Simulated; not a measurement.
System: Si, space group R-3 (No. 148).

The given structure:
```yaml
crystal:
  lattice:
    - [4.65942, 2.69012, 1.85895]
    - [-4.65942, 2.69012, 1.85895]
    - [0.00000, -5.38024, 1.85895]
  atoms:
    - { symbol: Si, position: [0.02304, 0.72141, 0.52544] }
    - { symbol: Si, position: [0.97696, 0.27859, 0.47456] }
    - { symbol: Si, position: [0.71556, 0.71556, 0.71556] }
    - { symbol: Si, position: [0.27859, 0.47456, 0.97696] }
    - { symbol: Si, position: [0.47456, 0.97696, 0.27859] }
    - { symbol: Si, position: [0.72141, 0.52544, 0.02304] }
    - { symbol: Si, position: [0.28444, 0.28444, 0.28444] }
    - { symbol: Si, position: [0.52544, 0.02304, 0.72141] }
```

Computed with an electronic-structure code: biaxial strain in the xy plane and strain along z of a crystal, fractional coordinates fixed, by plane-wave density functional theory with PAW datasets, free energies less that of the undisturbed cell, pressure positive in compression. Level: LDA, no spin polarisation.

- wave cutoff: 420 eV
- k mesh: 12×12×12
- occupations: Gaussian
- smearing width: 0.15 eV
- k shift: (0, 0, 0) (mesh steps)
- start: relaxed

What does the calculation give for the map of the energy change and pressure over strain zz and strain xx = yy? The grid: strain zz −0.08, −0.04, 0, 0.04, 0.08 ; strain xx = yy −0.08, −0.04, 0, 0.04, 0.08.

At the origin the energy is lower than all eight neighbouring grid points, so a minimum lies at or close to the given structure. The energy change is least, 0 meV/atom, at strain zz of 0 and strain xx = yy of 0, and largest, 438 meV/atom, at strain zz of −0.08 and strain xx = yy of −0.08. Near the origin the softest direction lies along strain zz, turned by about 14° so that strain xx = yy takes the opposite sign; the curvature across the valley is 2.7 times that along it. The pressure is least, −14.68 GPa, at strain zz of 0.08 and strain xx = yy of 0.08, and largest, 44.85 GPa, at strain zz of −0.08 and strain xx = yy of −0.08.

Energy change (meV/atom); rows strain xx = yy, columns strain zz:
```
       -0.08  -0.04    0  0.04  0.08
-0.08    438    309  243   226   245
-0.04    196     96   54    58    96
    0     99     23    0    19    69
 0.04    106     51   44    74   132
 0.08    183    149  155   194   258
```

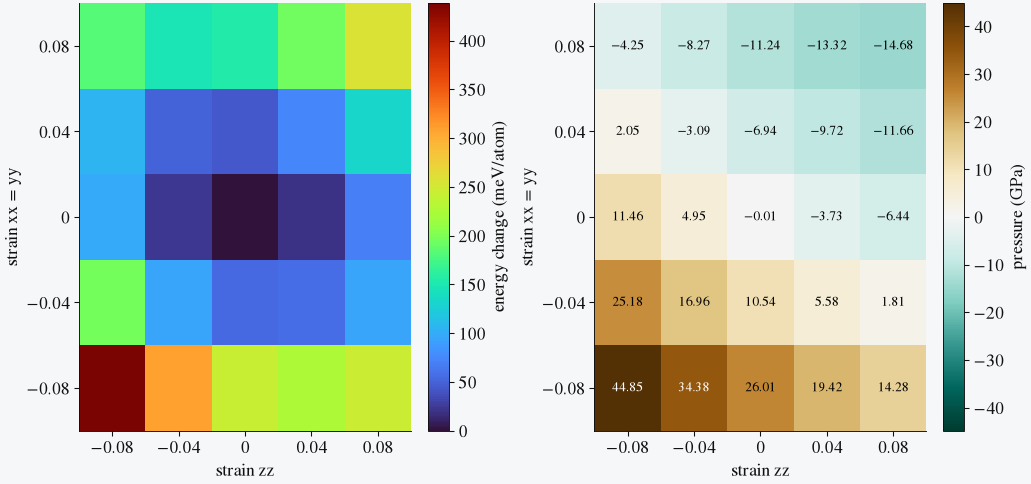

Cost: 25 of the runs behind this (LDA single point; inputs of 8 atoms) took 9.5 to 21 s of wall time each (median 14 s), on 2 threads of virtual AMD Turin (Zen 5). Launch command: `dft run input.yaml --threads 2 --pin off --max-ram 5120MiB --backend cpu --events-out ev --progress --plain --runs-dir out`. The hosts were shared, so the times are rough. The program was a development build.
